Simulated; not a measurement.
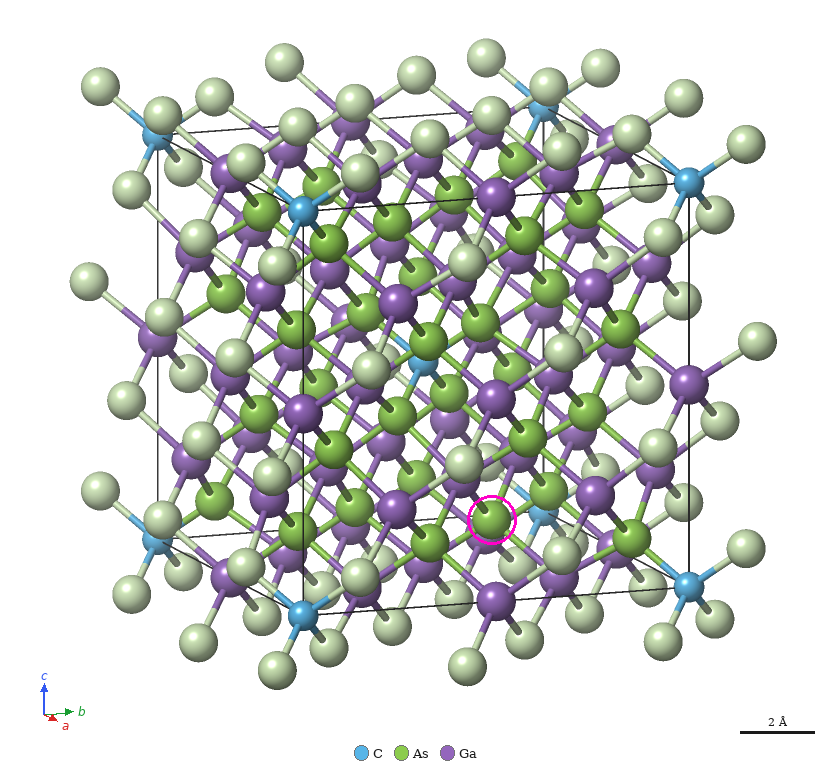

A ball-and-stick rendering, viewed slightly off an axis. The lines enclose the drawn cell (a repeat of the simulation cell); boundary atoms appear with their images. Periodic images bonded to atoms of the box are shown as well, in fainter colours.

Pairs joined by sticks: As–C up to 2.26 Å, As–Ga up to 3.04 Å (cut-off distances).

The composition is Ga$_{15}$As$_{16}$C.

What are the neighbours of C?

Answer. Four As in a tetrahedral arrangement at about 2.1 Å.

One atom is circled. What is it, and what surrounds it?

Answer. It is an arsenic atom, bonded to four Ga in a tetrahedral arrangement at about 2.4 to 2.5 Å.

How many neighbours does Ga have, and of what kind?

Answer. Four As in a tetrahedral arrangement at about 2.4 to 2.5 Å.

What kind of network do the bonds form?

Answer. The bonds build a three-dimensional framework.

The cell started as a structure listed in the Materials Project, repeated into a supercell with a point defect put in. The atoms were relaxed in a fixed cell with DFT LDA, scalar-relativistic, plane waves, PAW.

Run time: the LDA relaxation behind this (32 atoms in its input) took 7.2 min of wall time on 4 threads of Intel Xeon at 2.7 GHz, with a peak memory of 4.5 GiB. Launch command: `dft run input.yaml --threads 4 --pin off --max-ram 8192MiB --backend cpu --events-out ev --progress --plain --runs-dir out`. The host was shared, and the program was a development build.
